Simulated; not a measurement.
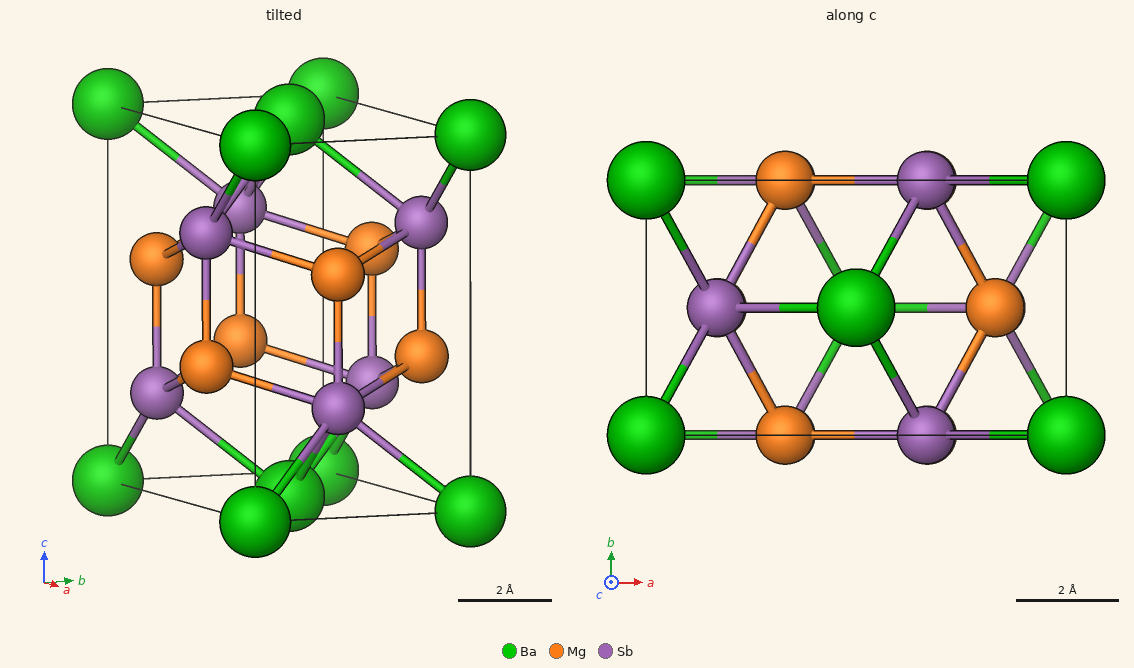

A ball-and-stick rendering, viewed slightly off an axis and along the c axis. One conventional unit cell is outlined, and atoms on its boundary appear in each equivalent place.

BaMg2Sb2, space group C2/m (No. 12), a = 8.297 Å, b = 5.034 Å, c = 8.191 Å, α = 90.00°, β = 90.00°, γ = 90.00°. It goes back to a structure based on an entry of the Crystallography Open Database. The cell was then strained or its atoms displaced on purpose. It was the input of a calculation with the program.

This one geometry was computed with an electronic-structure code (DFT, plane waves, PAW) at three levels of theory: HSE06, PBE and r2SCAN. It was relaxed with r2SCAN and then strained.

**How does the band gap change with the level of theory?**

PBE: a gap of 0.65 eV, indirect; r2SCAN: a gap of 0.96 eV, indirect; HSE06: a gap of 1.12 eV, indirect.

**Collect the results in a table.**

| level | cutoff (eV) | k-mesh of the run's cell | gap (eV) | pressure (GPa) |
| --- | --- | --- | --- | --- |
| HSE06 | 420 | 6×6×2 | 1.12 | -1.9 |
| PBE | 420 | 6×6×4 | 0.65 | -1.3 |
| r2SCAN | 500 | 6×6×4 | 0.96 | -1.7 |

Gaps are taken on the k-mesh, the band path or extra points of each run.

Wall time of the runs with 5 atoms in the input: PBE single point, 3.8 s; r2SCAN single point, 7.8 s; HSE06 single point, 2.2 min. They ran on 4 threads of Intel Xeon 6975P-C (Granite Rapids). Each time covers all that its run computed. The hosts were shared, so the times are rough. The program was a development build.
